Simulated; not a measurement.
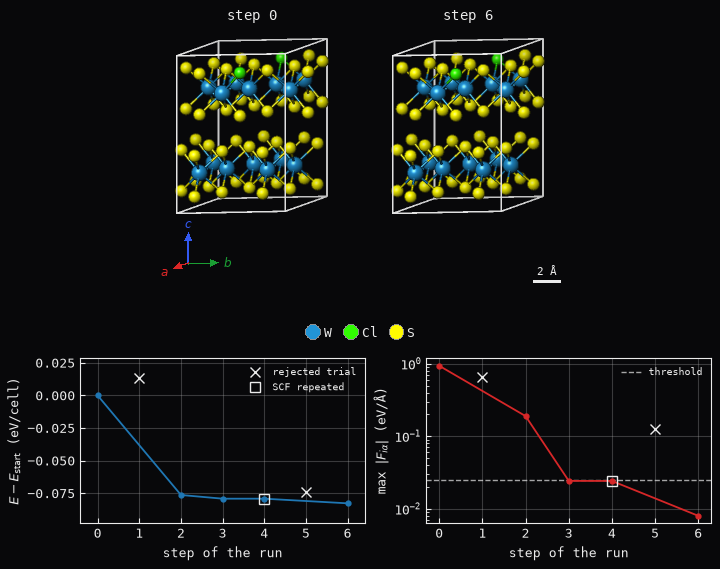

First and last geometry of a relaxation of a defect cell of composition W14S27Cl (cell charge +1), with the history of the run. Style: ball-and-stick. Shown: the cell of the calculation, slightly off an axis.

Case: Cl on a S site (f), charge +1, atoms relaxed at the host's cell.

Computed with DFT PBE+D3(BJ), scalar-relativistic, plane waves, PAW. Set-up: plane-wave cutoff 420 eV; k-point mesh 2 × 2 × 2; occupations gaussian; smearing width 0.01 eV; no spin polarisation; atoms relaxed in a fixed cell; force threshold 0.025 eV/Å; at most 45 steps.

Q: Read the history and describe the run.

A: It converged. The Cl atom moves most: 0.100 Å along −c. By element the largest moves are Cl 0.100 Å, S 0.040 Å, W 0.034 Å. The cell doesn't change. Some distances before and after: W–W 3.140 → 3.194 Å, Cl–W 2.515 → 2.463 Å, W–W 3.181 → 3.146 Å, W–W 3.165 → 3.134 Å. Among the angles between lasting bonds that change: W–Cl–W 77.3° → 80.8°, Cl–W–S 84.9° → 81.5°. The energy falls by 82.7 meV per cell of the calculation in 3 accepted moves (6 points after the start). The largest force component goes from 0.93 to 0.008 eV/Å. The line search rejected the trial steps at points 1, 5 of the run, counted from 0. 1 step only repeated the SCF at the same geometry. The forces were under the threshold at step 3 (counted from 0), but the run went on from there.

```
step  E − E(0), meV/atom  largest force component, eV/Å                         note
   0                0.00                         0.9346                             
   1                0.31                         0.6553                     rejected
   2               -1.82                         0.1894                             
   3               -1.88                         0.0243                             
   4               -1.88                         0.0242  same geometry, SCF repeated
   5               -1.76                         0.1248                     rejected
   6               -1.97                         0.0080
```

Limits of the set-up: the periodic images lie only 8.3 Å apart, so the values are limited by the cell's size; the cell is charged, on a uniform background, and energies carry no finite-size correction.

Cost: a run of the PBE+D3(BJ) relaxation behind this (42 atoms in its input) took 2.4 min of wall time on 4 threads of Arm Neoverse V1, with a peak memory of 3.1 GiB. Command: `dft run input.yaml --threads 4 --pin off --max-ram 6144MiB --backend cpu --events-out ev --progress --plain --runs-dir out`. The machine was shared, and the program was a development build.
